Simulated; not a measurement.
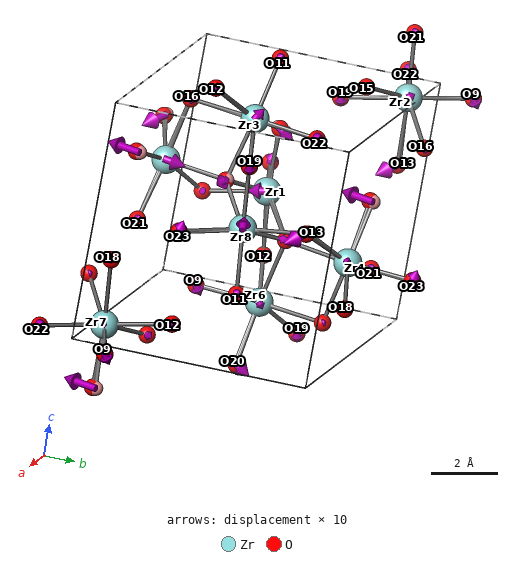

This is a relaxation of a defect cell of composition Zr8O15 (cell charge +1). The starting structure is drawn faded, the final one solid; purple arrows show the displacements, 10 times their true length.

Style: ball-and-stick. Shown: the cell of the calculation, slightly off an axis.

Atoms near the defect were shaken at random by about 0.03 Å in each direction, so part of the fall in energy undoes that.

Method: DFT PBEsol, scalar-relativistic, plane waves, PAW. (plane-wave cutoff 420 eV; k-point mesh 2 × 2 × 2; occupations gaussian; smearing width 0.02 eV; mesh shifted by (0.5, 0.5, 0.5); collinear spin; atoms relaxed in a fixed cell; force threshold 0.03 eV/Å; at most 40 steps)

Atoms of which element are displaced furthest, and by how much?

Oxygen: up to 0.12 Å, against 0.07 Å for zirconium.

Describe the change and its energy.

An O atom moves most: 0.12 Å roughly along [−2 −3 0]. Largest moves by element: O 0.12 Å, Zr 0.07 Å. The cell doesn't change. Some distances before and after: Zr–Zr 3.456 → 3.329 Å, O–Zr 2.237 → 2.127 Å, Zr–Zr 3.455 → 3.553 Å, O–Zr 2.155 → 2.239 Å. Bond angles that change, for instance: Zr–O–Zr 105.8° → 113.1°, O–Zr–O 133.7° → 128.0°, O–Zr–O 85.2° → 90.6°. After 4 geometry steps the energy has fallen by 0.295 eV per cell of the calculation. The largest force component goes from 1.4 to 0.013 eV/Å. The program noted that the starting moments weren't kept.

Limits of the set-up: the k-point mesh may be coarse for a cell with partly filled bands; the periodic images lie only 6.7 Å apart, so the values are limited by the cell's size; the cell is charged, on a uniform background, and energies carry no finite-size correction.

Run time: the PBEsol relaxation behind this (23 atoms in its input) needed 15 s on 8 threads of Intel Xeon Platinum 8581C (Emerald Rapids), with a peak memory of 1.5 GiB. Launch command: `dft run input.yaml --threads 8 --pin off --max-ram 16384MiB --backend cpu --events-out ev --progress --plain --runs-dir out`. The host was shared, and the program was a development build.
